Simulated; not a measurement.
**A Fermi-surface study of MgRh in space group Pm-3m**

Input

```yaml
crystal:
  lattice:
    - [3.0992, 0.0, 0.0]
    - [0.0, 3.0992, 0.0]
    - [0.0, 0.0, 3.0992]
  atoms:
    - { symbol: Mg, position: [0.0, 0.0, 0.0] }
    - { symbol: Rh, position: [0.5, 0.5, 0.5] }
basis:
  ecutwfc: 420
kpoints:
  mp_grid: { grid: [12, 12, 12] }
hamiltonian:
  xc: pbe
scf:
  occupations: { method: gaussian, width: 0.05 }
output:
  forces: true
  eigenvalues: true
  eigenstates:
    nscf_kmesh: { grid: [28, 28, 28] }
    top_band: c12
    de_dk: true
    localisation: true
  stress: true
checkpoint:
  write: ck
  compress: false
  write_wavefunctions: false
  write_every: 100000
magnetization:
  noncollinear: true
  spin_orbit: true
```

Run with:

```sh
dft run input.yaml --threads 1 --pin off --max-ram 3072MiB --backend cpu --events-out ev --progress --plain --runs-dir out
```

Theory: DFT PBE, spin-orbit coupling, plane waves, PAW; levels and slopes on a dense k mesh at the converged density. Non-magnetic. With an inversion centre and no moment every band is doubly degenerate; a pair is shown and named once. Mesh 28×28×28, interpolated with the band slopes. Unrelaxed database geometry.

### 1. The sheets

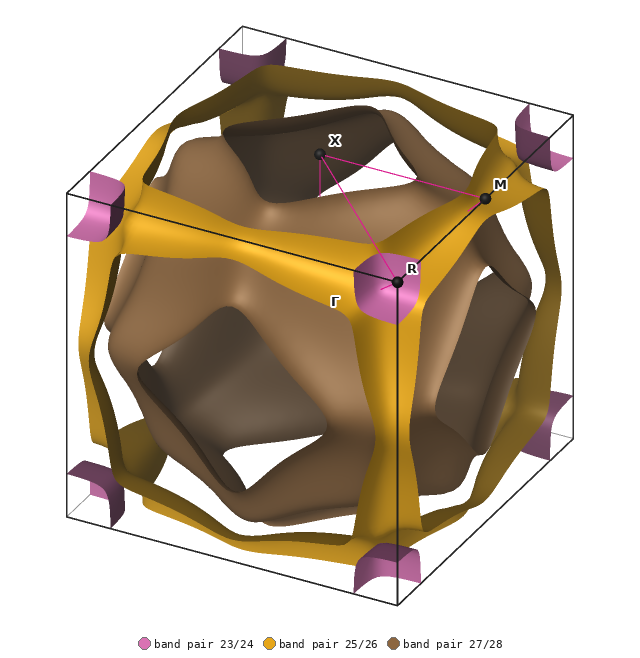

Fermi surface of this crystal. Each colour is one band. The brighter face of a sheet looks towards empty states.

Q: Summarise the topology of this Fermi surface.

A: Three doubly degenerate bands cross the Fermi level; this is a three-dimensional metal.

Band pair 23/24: one hole pocket centred at R (1.6 % of the zone).
Band pair 25/26: an open hole network that joins neighbouring zones in all directions (11 % of the zone).
Band pair 27/28: a sheet that is open in all directions, neither an electron nor a hole pocket (the band is filled at Γ and X and empty at R and M).
A pocket cut by a face of the zone is counted once with the part on the opposite face.
The shape of the surface of band pair 27/28 changes its kind within 0.05 eV of this level, so small parts may appear, vanish, join or separate.

Q: What does the calculation give for N(E_F) and the Drude plasma frequency?

A: The density of states at the Fermi level is 0.96 states/eV per primitive cell. The intraband plasma frequency is 6.7 eV in all directions.

### 2. Cuts and bands

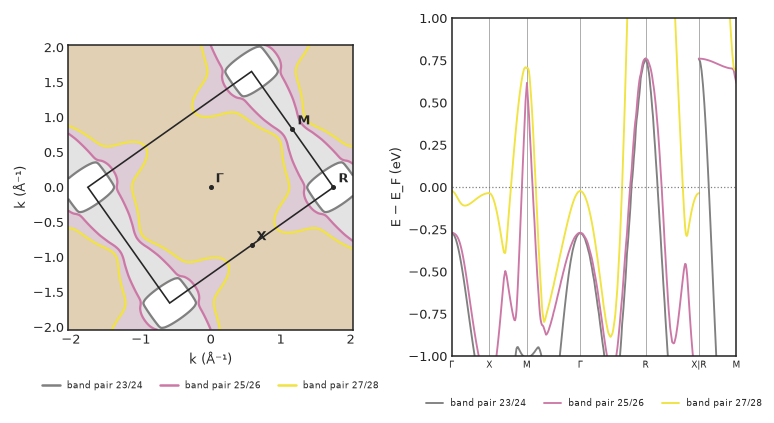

This crystal: cut through the Fermi surface in the plane through Γ, R and M, filled states shaded, and the bands that cross the Fermi level.

Q: For each band, read its level at the labelled points (eV from the Fermi level).

A:
```tsv
band	Γ	R	M	X
band pair 23/24	−0.27	+0.76	below	below
band pair 25/26	−0.27	+0.76	+0.62	below
band pair 27/28	−0.02	above	+0.70	−0.04
```

Negative values are filled states; "above" and "below" lie outside the plotted window.

### 3. Weight on the atoms

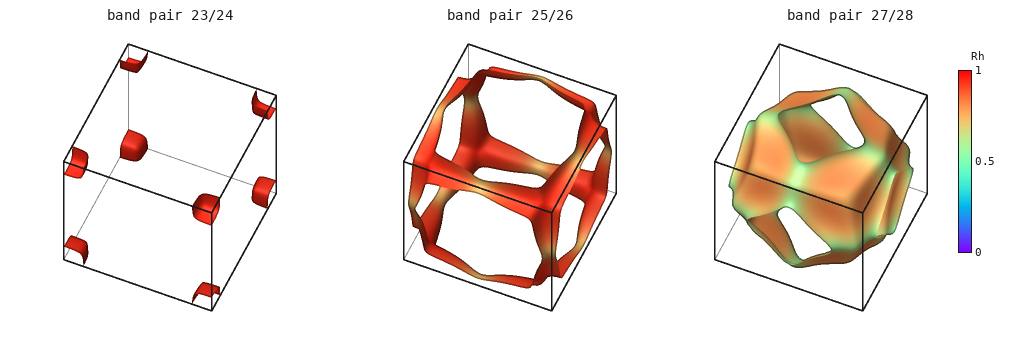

Fermi surface of this crystal, coloured by the weight of the states on Rh (Voronoi cells).

Q: On which elements do the states at the Fermi level lie?

A: Band pair 23/24: Rh (95 %). Band pair 25/26: Rh (89 %) and Mg (11 %). Band pair 27/28: Rh (73 %) and Mg (27 %).

### 4. Speeds

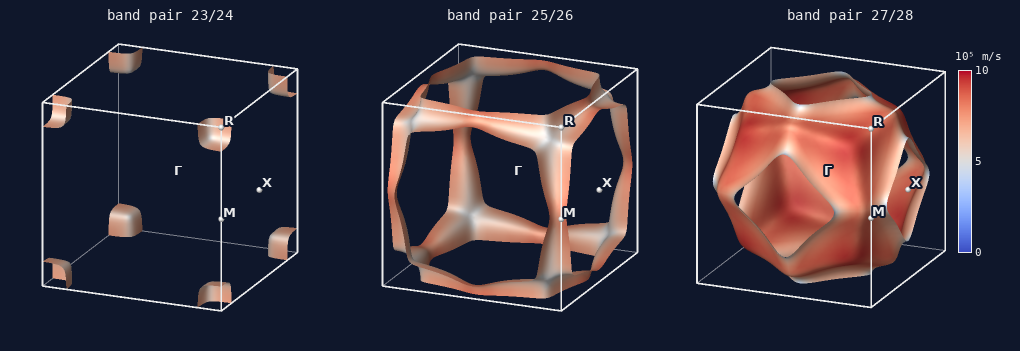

Fermi surface of this crystal, coloured by the Fermi speed.

Q: Give the range and mean of the Fermi speed for each band.

A: Band pair 23/24: 6.0 to 6.8 × 10⁵ m/s over most of the sheet, 6.4 × 10⁵ m/s on average over states. Band pair 25/26: 5.4 to 8.0 × 10⁵ m/s over most of the sheet, 6.6 × 10⁵ m/s on average over states. Band pair 27/28: 6.2 to 9.5 × 10⁵ m/s over most of the sheet, 7.8 × 10⁵ m/s on average over states.

Q: Which of these bands adds most to the density of states at the Fermi level?

A: Band pair 27/28, with 0.53 of 0.96 states/eV per cell.

Necks and pockets thinner than about two mesh steps aren't resolved, so separate pockets may in truth be joined.

Time for the whole run: 93 s on 1 thread of Intel(R) Xeon(R) Platinum 8375C CPU @ 2.90GHz (Ice Lake) (shared host), peak memory 0.92 GiB.
